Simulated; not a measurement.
Hf7VO16 (cell with a defect)

```cif
data_structure
_symmetry_space_group_name_H-M 'P 1'
_symmetry_Int_Tables_number 1
_cell_length_a 6.6913
_cell_length_b 7.2641
_cell_length_c 7.2641
_cell_angle_alpha 90.908
_cell_angle_beta 116.226
_cell_angle_gamma 116.226
_cell_volume 274.18
loop_
_atom_site_label
_atom_site_type_symbol
_atom_site_fract_x
_atom_site_fract_y
_atom_site_fract_z
_atom_site_occupancy
V1 V 0.30310 0.99487 0.55343 1
Hf1 Hf 0.29070 0.51274 0.05572 1
Hf2 Hf 0.21302 0.43545 0.48762 1
Hf3 Hf 0.20493 0.94615 0.98368 1
Hf4 Hf 0.70400 0.48201 0.93912 1
Hf5 Hf 0.71516 0.99046 0.44845 1
Hf6 Hf 0.78849 0.05330 0.01480 1
Hf7 Hf 0.79108 0.55864 0.51236 1
O1 O 0.02721 0.10098 0.36773 1
O2 O 0.02292 0.60653 0.86543 1
O3 O 0.47001 0.13001 0.87909 1
O4 O 0.47696 0.63800 0.39206 1
O5 O 0.97606 0.39144 0.13831 1
O6 O 0.97585 0.89180 0.64006 1
O7 O 0.52394 0.36685 0.60417 1
O8 O 0.51929 0.87072 0.11233 1
O9 O 0.64313 0.02397 0.69158 1
O10 O 0.65180 0.52291 0.19405 1
O11 O 0.84363 0.80356 0.97110 1
O12 O 0.85363 0.30895 0.47628 1
O13 O 0.34841 0.48058 0.80503 1
O14 O 0.34475 0.98401 0.31677 1
O15 O 0.16475 0.71104 0.53100 1
O16 O 0.14718 0.19503 0.01982 1
```

Spin-polarised.

All numbers below come from DFT PBEsol, scalar-relativistic, plane waves, PAW.

The density is the valence pseudo-density of a PAW calculation; it isn't the true density close to the nuclei.

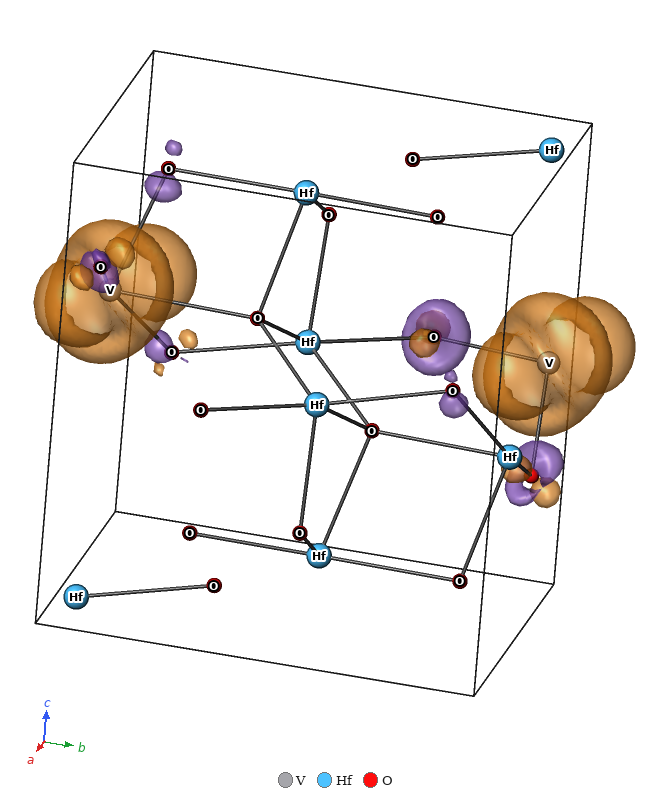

Figure 1. Isosurfaces of the spin density (up minus down) at +0.02 (orange) and −0.02 e/Å³ (purple), seen slightly off an axis. Sticks mark near contacts.

Question: Where is the spin, and how is it ordered?

Answer: The largest spin moments sit on V: +0.7 μB in one cell of 24 atoms: a single local moment. The cell of the calculation (24 atoms) carries 1.0 μB of net spin moment.

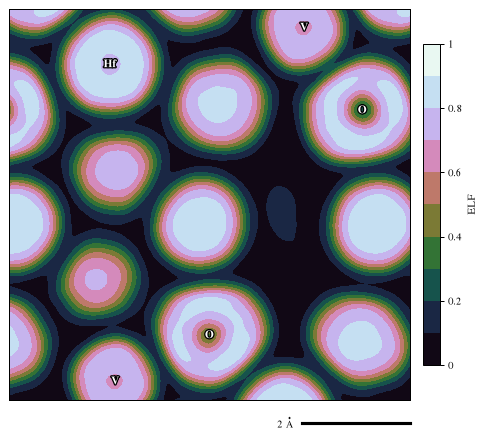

Figure 2. ELF on the (010) plane of the calculation cell.

Question: Read the bonding off the picture.

Answer: The section cuts through V, Hf and O sites.
Atoms just off the plane (Hf, 0.3 Å away and O, 0.6 Å away) can leave unmarked features too.
V–O (1.86 Å): the ELF peaks at about 0.80 in the valence shell of O, 0.6 Å from its nucleus, and is about 0.25 at the midpoint (no localised pair shows between them).
V–O (1.94 Å): the ELF peaks at about 0.85 in the valence shell of O, 0.6 Å from its nucleus, and is about 0.25 at the midpoint; no localised pair shows between them.
The features right at V and Hf lie inside the PAW spheres, where the map follows smoothed inner orbitals and isn't to be read closely.

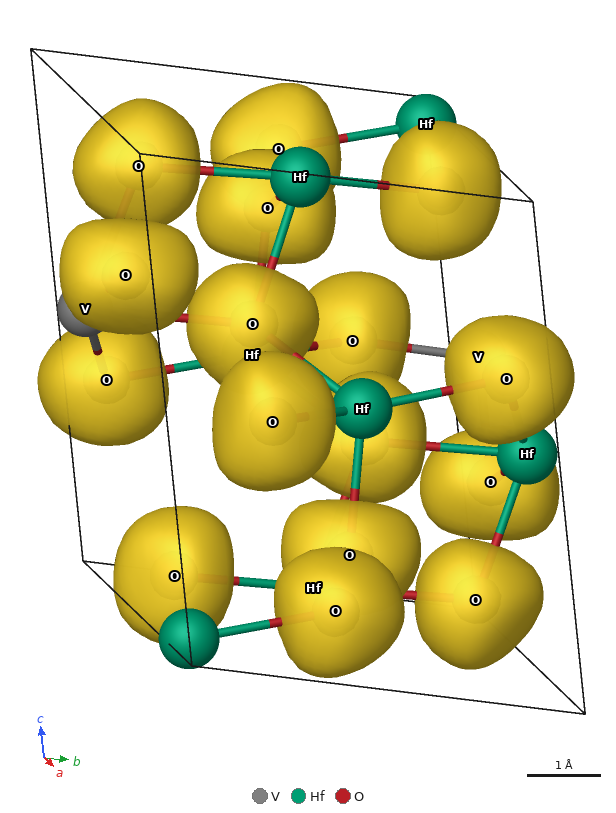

Figure 3. Isosurface of the ELF at 0.65 (yellow), seen slightly off an axis. Only the valence region is drawn (cores and ρ < 0.01 e/Å³ removed). Sticks mark near contacts.

Question: Describe the localisation domains.

Answer: The ELF exceeds this value in 16 regions wrapped around O (the valence shell of each), counted in one cell of 24 atoms. Any copies at cell faces, edges or corners count once. Profiles from the grid: V–O (1.82 Å): the ELF peaks at about 0.80 in the valence shell of O, 0.6 Å from its nucleus, and is about 0.25 at the midpoint: no localised pair shows between them. Hf–O (2.03 Å): the ELF peaks at about 0.85 in the valence shell of O, 0.6 Å from its nucleus, and drops to about 0.20 between the two atoms: no shared electron pair shows on this line.

Question: Metal or insulator at this level of theory?

Answer: It is gapped, with a Kohn–Sham gap of 0.34 eV at the computed k-points, an upper bound to the gap of this method.

Cost: the PBEsol relaxation behind this (24 atoms in its input) took 99 s on 8 threads of Arm Neoverse V1, with a peak memory of 2 GiB. The command was `dft run input.yaml --threads 8 --pin off --max-ram 16384MiB --backend cpu --events-out ev --progress --plain --runs-dir out`. The host was shared with other jobs. The program was a development build.
